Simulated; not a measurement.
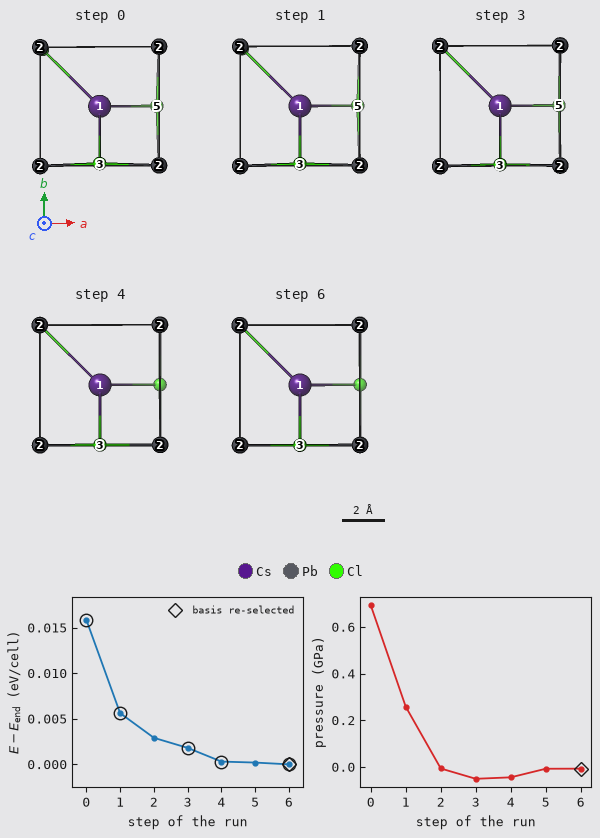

Frames of a relaxation of a crystal of CsPbCl3 (set up in R32), marked on the history of the run. The picture is a ball-and-stick view of the cell of the calculation, seen along the c axis.

All numbers below come from DFT PBE, scalar-relativistic, plane waves, PAW. (plane-wave cutoff 420 eV; k-point mesh 6 × 6 × 6; occupations gaussian; smearing width 0.02 eV; no spin polarisation; cell and atoms relaxed; force threshold 0.005 eV/Å; at most 80 steps)

Question: Describe the path.

Answer: The largest moves relative to the cell, 0.15 Å, are those of Cl atoms. Pb and Cs stay in place. The drawn cell changes as follows: a = b = c 5.677 → 5.736 Å (+1.0 %), α 89.7° → 90.0°, β 89.7° → 90.0°, γ 89.7° → 90.0°; the volume changes by +3.2 %. Among the contacts that change: Cl–Cs 3.854 → 4.056 Å, Cl–Cs 4.152 → 4.056 Å, Cl–Cs 4.028 → 4.057 Å, Cl–Pb 2.842 → 2.868 Å. Bond angles that change, for instance: Pb–Cl–Pb 174.0° → 180.0°, Cl–Pb–Cl 174.0° → 180.0°, Cl–Pb–Cl 94.6° → 90.0°. The space group (tolerance 0.01 Å) goes from R32 (No. 155) to Pm-3m (No. 221). Over 5 accepted moves (6 points after the start) the energy falls by 15.9 meV per cell of the calculation. Largest force component: 0.015 eV/Å at the start, under 0.0001 eV/Å at the end. Pressure: 0.69 GPa at the start and −0.01 GPa at the end. At 1 point the geometry stayed and the basis and grid were re-selected for the new cell (energy shift of 0.2 meV per cell of the calculation at most each time). Energy changes below include the shifts from bases selected anew. From step 0 to 1: volume +1.8 %, energy −10.2 meV per cell of the calculation. From step 1 to 3: Cl atoms move most (0.05 Å), volume +1.5 %, energy −3.8 meV per cell of the calculation. From step 3 to 4: Cl atoms move most (0.08 Å), energy −1.5 meV per cell of the calculation. From step 4 to 6: volume −0.2 %, energy −0.3 meV per cell of the calculation.

```
step  E − E(0), meV/atom  largest force component, eV/Å  pressure, GPa  volume, Å³/atom                      note
   0                0.00                         0.0154           0.69           36.589                          
   1               -2.05                         0.0165           0.26           37.262                          
   2               -2.59                         0.0149          -0.01           37.714                          
   3               -2.81                         0.0110          -0.05           37.805                          
   4               -3.11                         0.0018          -0.04           37.813                          
   5               -3.13                         0.0000          -0.01           37.749                          
   6               -3.17                         0.0000          -0.01           37.749  same geometry, new basis
```

Timing: the PBE cell relaxation behind this (5 atoms in its input) took 51 s of wall time on one thread of Intel Xeon 6975P-C (Granite Rapids), with a peak memory of 0.51 GiB. Command: `dft run input.yaml --threads 1 --pin off --max-ram 2560MiB --backend cpu --events-out ev --progress --plain --runs-dir out`. The host was shared, so the time is rough. The program was a development build.
